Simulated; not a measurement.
**Nudged elastic band of Li3H4F8 (charge −1) (part 3 of 3)**

The same run, continued: Li3H4F8 (defect cell, 15 atoms in the cell, total charge −1); DFT PBE+D3(BJ), scalar-relativistic, plane waves, PAW, no spin polarisation; cutoff 420 eV, 6×6×6 k-mesh, Gaussian smearing of 0.05 eV. The structure derives from a Materials Project entry. It belongs to a series of runs on one base structure; here: band between the two ends.

Geometry of the input (Å; fractional positions):
```
2.9954  -1.7294  4.3987
0.0000  3.4588  4.3987
-2.9954  -1.7294  4.3987
Li 0.5000  -0.0000  0.5000
Li 0.0000  0.5000  0.5000
Li 0.5000  0.5000  0.0000
H  0.5000  0.5000  0.5000
H  -0.0000  0.5000  -0.0000
H  0.5000  -0.0000  0.0000
H  0.0000  -0.0000  0.5000
F  0.4142  0.4142  0.4142
F  0.9029  0.4370  0.9029
F  0.4370  0.9029  0.9029
F  0.9029  0.9029  0.4370
F  0.5858  0.5858  0.5858
F  0.0971  0.5630  0.0971
F  0.5630  0.0971  0.0971
F  0.0971  0.0971  0.5630
```

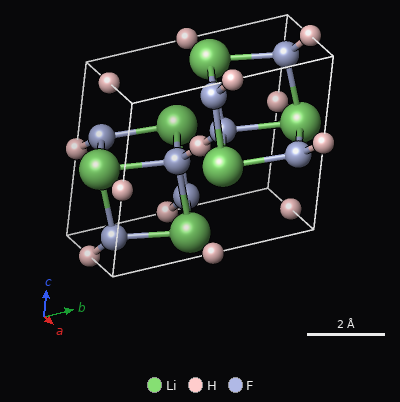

*The input geometry (ball-and-stick view of the cell of the calculation, seen slightly off an axis).*

```
SCF converged after 6 iterations
Free energy (F): -7154.370149 eV
Harris-Foulkes:  -7154.370149 eV  (|F-HF|=1.08e-8)
Internal energy: -7154.370149 eV  (E = F + TS)
E sigma→0 (E₀):  -7154.370149 eV
Fermi energy:    2.592396 eV
--- Per-component energies (eV) ---
  E_band       = -754.033056
  E_kinetic    = 1788.009523
  E_local      = -5556.873727  (includes V_loc(G=0)·N_el)
  E_nonlocal   = 496.966950
  E_hartree    = 2004.487842
  E_xc         = -715.704775
  E_vxc        = -918.089083  (∫ρ·V_xc dr)
  E_paw        = -1672.729375  (= ΣΔE_a)
  E_vpaw       = -573.029667  (= ΣTr[D̂ρ^β])
  E_aug_tail   = 0.013100  (compensation charges beyond the density's cutoff)
  E_ewald      = -3497.446169
  E_disp       = -1.093519  (pairwise vdW)
  E_smearing   = -0.000000  (= −TS)
  E_closure    = -0.000000  (closes the sum)
  E_deformation_potential = -9.787091  (in the stress; not in F)
  Σ components = -7154.370149   (vs F -7154.370149, Δ=0.00e0)
--- Forces (eV/Å), atoms counted from 1 ---
  atom   1  Li    -0.00297718     0.00172024    -0.02124756
  atom   2  Li    -0.00000029     0.00000059    -0.00000033
  atom   3  Li     0.00297747    -0.00172045     0.02124743
  atom   4  H     -0.00291513    -0.00504936     0.00000011
  atom   5  H     -0.01196355     0.00690709     0.03578731
  atom   6  H      0.00291503     0.00504926     0.00000058
  atom   7  H      0.01196354    -0.00690719    -0.03578762
  atom   8  F      0.00754958     0.00545530     0.00733678
  atom   9  F     -0.02912730     0.01681855     0.01644431
  atom  10  F     -0.00094880    -0.00926640     0.00733477
  atom  11  F      0.01116744    -0.00644923     0.02341147
  atom  12  F      0.00094922     0.00926647    -0.00733622
  atom  13  F     -0.01116693     0.00644873    -0.02341074
  atom  14  F     -0.00754974    -0.00545551    -0.00733765
  atom  15  F      0.02912747    -0.01681849    -0.01644296
  max |Σ_I F_I| component: 8.30e-7 eV/Å
--- Band table (eV; the first three rows and the last of 112) ---
  k-point 0: bands = ["-42.8687", "-42.4551", "-42.4466", "-22.5999", "-22.2108", "-22.1879", "-22.1561", "-21.2040", "-21.1098", "-21.1081", "-21.0255", "-7.1710", "-6.5008", "-6.3411", "-6.0678", "-4.0490", "-3.8248", "-3.7339", "-3.1299", "-3.0766", "-2.8740", "-2.7347", "-2.7141", "-2.5641", "-2.3580", "-2.2431", "-2.1848", "-2.1691", "-1.8455", "-1.7397", "-1.7203", "-1.6498", "-1.6112", "-1.5937", "-1.4365", "6.4635", "10.4784", "10.9904", "11.5844", "11.9285", "12.1339", "12.5856", "12.6488", "12.6489", "14.1855", "14.2425", "14.2873", "14.3175", "14.3529", "14.7896"]
  k-point 1: bands = ["-42.8687", "-42.4545", "-42.4472", "-22.5768", "-22.2369", "-22.1992", "-22.1483", "-21.2073", "-21.1060", "-21.1004", "-21.0290", "-7.1256", "-6.5175", "-6.3617", "-6.0927", "-3.9697", "-3.7508", "-3.6581", "-3.1729", "-2.9944", "-2.8540", "-2.7896", "-2.6955", "-2.5852", "-2.3958", "-2.2556", "-2.1524", "-2.1342", "-1.9304", "-1.8284", "-1.7736", "-1.7263", "-1.6247", "-1.5849", "-1.4729", "6.7210", "10.2195", "10.9872", "11.5278", "11.6650", "12.1994", "12.3685", "12.9955", "13.2943", "13.6734", "14.1346", "14.2038", "14.5761", "14.7204", "15.2256"]
  k-point 2: bands = ["-42.8687", "-42.4530", "-42.4487", "-22.5121", "-22.3186", "-22.1958", "-22.1474", "-21.2122", "-21.0969", "-21.0874", "-21.0370", "-6.9984", "-6.6317", "-6.3407", "-6.1596", "-3.7820", "-3.5601", "-3.4394", "-3.2106", "-3.0440", "-2.8587", "-2.7949", "-2.6417", "-2.5837", "-2.4677", "-2.3026", "-2.1942", "-2.0899", "-2.0446", "-1.9842", "-1.8926", "-1.8399", "-1.6683", "-1.5801", "-1.5542", "7.4158", "9.4083", "10.9407", "11.4476", "11.7163", "12.1048", "12.6768", "13.1937", "13.5195", "13.7482", "14.0009", "14.3405", "14.9152", "15.1902", "15.3741"]
  k-point 111: bands = ["-42.8687", "-42.4550", "-42.4466", "-22.3918", "-22.3244", "-22.2721", "-22.2473", "-21.3988", "-21.0313", "-20.9999", "-20.9191", "-6.9639", "-6.5803", "-6.5066", "-6.2083", "-4.0077", "-3.9349", "-3.7636", "-3.2584", "-3.0822", "-2.9177", "-2.7641", "-2.3222", "-2.2872", "-2.1483", "-2.1172", "-2.1125", "-2.0810", "-1.9764", "-1.9113", "-1.8706", "-1.8607", "-1.7777", "-1.5949", "-1.2787", "7.7097", "9.9325", "10.3880", "10.4935", "11.2793", "11.3545", "11.8531", "12.3727", "12.9719", "14.1147", "14.1429", "15.0034", "15.0417", "15.2715", "16.1740"]
this run last wrote the band of iteration 10 to [file]; this run last wrote the band within `neb.f_tol` of iteration 9 to [file]
--- NEB band (7 images, 10 band iterations, 296 SCF iterations) ---
  forward barrier  = 0.494248 eV
  backward barrier = 0.494248 eV
  lagrangian_above_aufbau_ev (what the smearing adds, to first order; not taken off the barriers): saddle image -0.000000 eV, end points -0.000000 and -0.000000 eV
  climbing image's point = of an order that was not read
  energies are F+E_penalty+E_count in eV, relative to image 0
  image     s (Å)  Δ vs image 0  max|band force component| (eV/Å)
      0    0.0000      0.000000                                 —
      1    0.6011      0.120457                          8.911e-3
      2    1.2022      0.359087                          3.742e-2
  *   3    1.8078      0.494248                          3.579e-2
      4    2.4135      0.359087                          3.743e-2
      5    3.0146      0.120457                          8.904e-3
      6    3.6157      0.000000                                 —
  climbing-image geometry (image 3):
  cell:  # Å, volume = 136.7206 Å³
    - [2.9954464521, -1.7294218155, 4.3986576152]
    - [0.0, 3.458843631, 4.3986576152]
    - [-2.9954464521, -1.7294218155, 4.3986576152]
  atoms:
    - { symbol: Li, position: [0.5313536891612354, -0.03244244146528108, 0.4675574369572426] }
    - { symbol: Li, position: [-5.836271205206245e-8, 0.25000006577315587, 0.7499999319256954] }
    - { symbol: Li, position: [0.4686462657712211, 0.5324425003110489, 0.032442590982119324] }
    - { symbol: H, position: [0.4999999546150434, 0.47603736667987023, 0.5239626288304973] }
    - { symbol: H, position: [-0.01139261557754731, 0.5285397425958788, 0.0285396777148125] }
    - { symbol: H, position: [0.5000001053002517, 0.023962617665672092, -0.023962636297053447] }
    - { symbol: H, position: [0.011392589195415748, -0.028539767902203944, 0.47146033140996335] }
    - { symbol: F, position: [0.38766557808172397, 0.40529834942624876, 0.4495323607534693] }
    - { symbol: F, position: [0.8435497720182438, 0.4655513578814357, 0.9655529435494679] }
    - { symbol: F, position: [0.3876657569198509, 0.9495322074563609, 0.9052985200948105] }
    - { symbol: F, position: [0.8865089114176795, 0.9190316611056153, 0.4190333519013357] }
    - { symbol: F, position: [0.6123343190849309, 0.5504677872481958, 0.5947014624647069] }
    - { symbol: F, position: [0.11349105676458976, 0.5809683214823622, 0.08096666158779692] }
    - { symbol: F, position: [0.6123344643144117, 0.0947016339338162, 0.050467663740088264] }
    - { symbol: F, position: [0.1564502112956598, 0.03444859780782267, 0.534447074385046] }
```

## The last band as extended XYZ (Å, eV, eV/Å)
```
15
Lattice="2.9954 -1.7294 4.3987 0.0000 3.4588 4.3987 -2.9954 -1.7294 4.3987" Properties=species:S:1:pos:R:3:forces:R:3 image=0 energy=-7154.86440
Li    0.0000   -1.7294    4.3987    0.0000   0.0000   0.0000
Li   -1.4977    0.8647    4.3987    0.0000   0.0000   0.0000
Li    1.4977    0.8647    4.3987    0.0000   0.0000   0.0000
H     0.0000    0.0000    6.5980    0.0000   0.0000   0.0000
H     0.0000    1.7294    2.1993    0.0000   0.0000   0.0000
H     1.4977   -0.8647    2.1993    0.0000   0.0000   0.0000
H    -1.4977   -0.8647    2.1993    0.0000   0.0000   0.0000
F     0.0000    0.0000    5.4657    0.0000   0.0000   0.0087
F     0.0000   -1.6116    9.8657    0.0000  -0.0005   0.0014
F    -1.3957    0.8058    9.8657   -0.0005   0.0003   0.0014
F     1.3957    0.8058    9.8657    0.0005   0.0003   0.0014
F     0.0000    0.0000    7.7303    0.0000   0.0000  -0.0087
F     0.0000    1.6116    3.3302    0.0000   0.0005  -0.0014
F     1.3957   -0.8058    3.3302    0.0005  -0.0003  -0.0014
F    -1.3957   -0.8058    3.3302   -0.0005  -0.0003  -0.0014
15
Lattice="2.9954 -1.7294 4.3987 0.0000 3.4588 4.3987 -2.9954 -1.7294 4.3987" Properties=species:S:1:pos:R:3:forces:R:3 image=1 energy=-7154.74394
Li    0.1009   -1.7639    4.3306   -0.0383   0.0008   0.0202
Li   -1.7056    0.5047    4.3987    0.1444   0.2501   0.0000
Li    1.4174    0.9348    4.4667    0.0199  -0.0327  -0.0202
H    -0.0393   -0.0681    6.5980    0.0072   0.0124   0.0000
H    -0.0797    1.7517    2.3241    0.0051  -0.0425  -0.0496
H     1.5426   -0.7871    2.1993   -0.0224  -0.0388   0.0000
H    -1.4385   -0.9226    2.0745   -0.0394  -0.0168   0.0496
F    -0.1012   -0.0183    5.4673    0.0463  -0.0144   0.0007
F    -0.1649   -1.5827    9.9344    0.0856  -0.0316  -0.0347
F    -1.4068    0.9038    9.8603    0.0215  -0.0633  -0.0038
F     1.4045    0.7976    9.8042   -0.0147  -0.0591   0.0052
F     0.0348   -0.0968    7.7287   -0.0356   0.0329  -0.0007
F    -0.0116    1.6151    3.3918   -0.0439  -0.0423  -0.0052
F     1.4861   -0.7665    3.3357   -0.0656  -0.0130   0.0038
F    -1.2882   -0.9342    3.2616   -0.0702   0.0584   0.0347
15
Lattice="2.9954 -1.7294 4.3987 0.0000 3.4588 4.3987 -2.9954 -1.7294 4.3987" Properties=species:S:1:pos:R:3:forces:R:3 image=2 energy=-7154.50531
Li    0.1521   -1.8020    4.2938   -0.0073  -0.0112  -0.0068
Li   -1.9603    0.0635    4.3987    0.1687   0.2922   0.0000
Li    1.3588    0.9601    4.5035   -0.0061  -0.0119   0.0068
H    -0.0622   -0.1078    6.5980   -0.0056  -0.0097   0.0000
H    -0.1139    1.7849    2.3911   -0.0036  -0.0346  -0.0434
H     1.5598   -0.7572    2.1993   -0.0194  -0.0335   0.0000
H    -1.3928   -0.9356    2.0076   -0.0281  -0.0204   0.0434
F    -0.1900   -0.0216    5.4693   -0.0094   0.0070   0.0070
F    -0.3089   -1.5568    9.9816    0.0379  -0.0429  -0.0261
F    -1.4578    0.9739    9.8585    0.0428  -0.0689  -0.0075
F     1.4086    0.8739    9.7812   -0.0201  -0.0387  -0.0134
F     0.0762   -0.1754    7.7267    0.0108  -0.0047  -0.0070
F     0.0525    1.6568    3.4147   -0.0235  -0.0367   0.0134
F     1.5723   -0.7755    3.3375   -0.0810   0.0026   0.0075
F    -1.1938   -1.0459    3.2144   -0.0561   0.0114   0.0261
15
Lattice="2.9954 -1.7294 4.3987 0.0000 3.4588 4.3987 -2.9954 -1.7294 4.3987" Properties=species:S:1:pos:R:3:forces:R:3 image=3 energy=-7154.37015
Li    0.1911   -1.8398    4.2512   -0.0030   0.0017  -0.0212
Li   -2.2466   -0.4324    4.3987    0.0000   0.0000   0.0000
Li    1.3066    0.9750    4.5462    0.0030  -0.0017   0.0212
H    -0.0718   -0.1243    6.5980   -0.0029  -0.0050   0.0000
H    -0.1196    1.7985    2.4003   -0.0120   0.0069   0.0358
H     1.5695   -0.7404    2.1993    0.0029   0.0050   0.0000
H    -1.3781   -0.9338    1.9984    0.0120  -0.0069  -0.0358
F    -0.1853   -0.0460    5.4653    0.0076   0.0055   0.0073
F    -0.3655   -1.5184   10.0054   -0.0291   0.0168   0.0164
F    -1.5505    1.0482    9.8640   -0.0009  -0.0093   0.0073
F     1.4003    0.9210    9.7851    0.0112  -0.0064   0.0234
F     0.0528   -0.1835    7.7307    0.0009   0.0093  -0.0073
F     0.0974    1.6732    3.4108   -0.0112   0.0064  -0.0234
F     1.6830   -0.8187    3.3320   -0.0076  -0.0055  -0.0073
F    -1.1323   -1.0757    3.1905    0.0291  -0.0168  -0.0164
15
Lattice="2.9954 -1.7294 4.3987 0.0000 3.4588 4.3987 -2.9954 -1.7294 4.3987" Properties=species:S:1:pos:R:3:forces:R:3 image=4 energy=-7154.50531
Li    0.1389   -1.8248    4.2938    0.0061   0.0119  -0.0068
Li   -2.5329   -0.9282    4.3987   -0.1687  -0.2922   0.0000
Li    1.3457    0.9373    4.5035    0.0073   0.0112   0.0068
H    -0.0621   -0.1075    6.5980    0.0194   0.0335   0.0000
H    -0.1050    1.8003    2.3911    0.0281   0.0204  -0.0434
H     1.5600   -0.7569    2.1993    0.0056   0.0097   0.0000
H    -1.3838   -0.9202    2.0076    0.0036   0.0346   0.0434
F    -0.0746   -0.0892    5.4598    0.0810  -0.0026  -0.0075
F    -0.3040   -1.5483    9.9816    0.0561  -0.0114  -0.0261
F    -1.5740    1.0401    9.8680   -0.0108   0.0047   0.0070
F     1.4452    0.9373    9.7812    0.0235   0.0367  -0.0134
F    -0.0399   -0.1092    7.7362   -0.0428   0.0689   0.0075
F     0.0891    1.7203    3.4147    0.0201   0.0387   0.0134
F     1.6877   -0.8431    3.3280    0.0094  -0.0070  -0.0070
F    -1.1889   -1.0374    3.2144   -0.0379   0.0429   0.0261
15
Lattice="2.9954 -1.7294 4.3987 0.0000 3.4588 4.3987 -2.9954 -1.7294 4.3987" Properties=species:S:1:pos:R:3:forces:R:3 image=5 energy=-7154.74394
Li    0.0803   -1.7995    4.3306   -0.0199   0.0327   0.0202
Li   -2.7876   -1.3694    4.3987   -0.1444  -0.2501   0.0000
Li    1.3969    0.8992    4.4667    0.0383  -0.0008  -0.0202
H    -0.0448   -0.0776    6.5980    0.0224   0.0388   0.0000
H    -0.0592    1.7873    2.3241    0.0394   0.0168  -0.0496
H     1.5371   -0.7966    2.1993   -0.0072  -0.0124   0.0000
H    -1.4180   -0.8870    2.0745   -0.0051   0.0425   0.0496
F     0.0116   -0.0982    5.4616    0.0656   0.0130  -0.0038
F    -0.2096   -1.6599    9.9344    0.0702  -0.0584  -0.0347
F    -1.5325    0.9615    9.8659    0.0356  -0.0329   0.0007
F     1.5093    0.9790    9.8042    0.0439   0.0423   0.0052
F    -0.0909   -0.0391    7.7343   -0.0215   0.0633   0.0039
F     0.0932    1.7966    3.3918    0.0147   0.0591  -0.0052
F     1.5989   -0.8465    3.3300   -0.0463   0.0144  -0.0007
F    -1.3328   -1.0115    3.2616   -0.0856   0.0316   0.0347
15
Lattice="2.9954 -1.7294 4.3987 0.0000 3.4588 4.3987 -2.9954 -1.7294 4.3987" Properties=species:S:1:pos:R:3:forces:R:3 image=6 energy=-7154.86440
Li    0.0000   -1.7294    4.3987    0.0000   0.0000   0.0000
Li   -2.9954   -1.7294    4.3987    0.0000   0.0000   0.0000
Li    1.4977    0.8647    4.3987    0.0000   0.0000   0.0000
H     0.0000    0.0000    6.5980    0.0000   0.0000   0.0000
H     0.0000    1.7294    2.1993    0.0000   0.0000   0.0000
H     1.4977   -0.8647    2.1993    0.0000   0.0000   0.0000
H    -1.4977   -0.8647    2.1993    0.0000   0.0000   0.0000
F     0.1021   -0.0589    5.4671   -0.0005   0.0003   0.0014
F    -0.1021   -1.7883    9.8657    0.0005   0.0003   0.0014
F    -1.4977    0.8647    9.8644    0.0000   0.0000   0.0087
F     1.4977    0.9826    9.8657    0.0000  -0.0005   0.0014
F    -0.1021    0.0589    7.7289    0.0005  -0.0003  -0.0014
F     0.1021    1.7883    3.3302   -0.0005  -0.0003  -0.0014
F     1.4977   -0.8647    3.3316    0.0000   0.0000  -0.0087
F    -1.4977   -0.9826    3.3302    0.0000   0.0005  -0.0014
```

## Key numbers

| quantity | value |
| --- | --- |
| outcome | converged |
| highest image above the start | 0.494 eV |
| highest image above the end | 0.494 eV |
| electrons treated | 70 |
| hardware | 4 threads of Arm Neoverse V2, 24 GiB of memory available, shared host |
| wall time | 15 min (CPU time 39 min) |
| peak memory | 3 GiB |

## Notes

The order of the saddle point was not checked.
